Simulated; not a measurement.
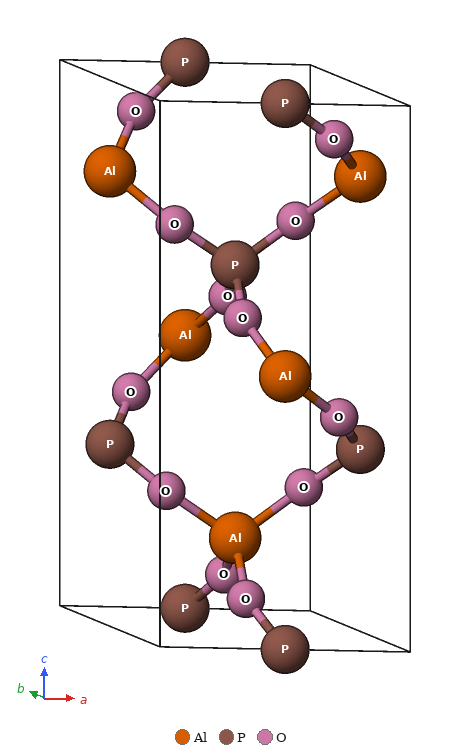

Structure drawing (ball-and-stick), viewed slightly off an axis. The frame is the conventional unit cell; atoms at its boundary are shown with their periodic copies.

The composition is AlPO4.

### What is O bonded to?

Each O has one Al and one P in a bent arrangement.

### What are the neighbours of P?

Four O in a tetrahedral arrangement.

### How do the bonded atoms link up through the crystal?

The bonds build a three-dimensional framework.

The cell started as a structure listed in the Materials Project. Earlier steps of the study may have refined or changed the cell and positions. It was set up as input for a calculation with the program.

The run behind this (18 atoms in its input) lasted 0.75 s of wall time on one thread of AMD EPYC 9R14 (Zen 4). The host was shared, so the time is rough. The program was a development build.
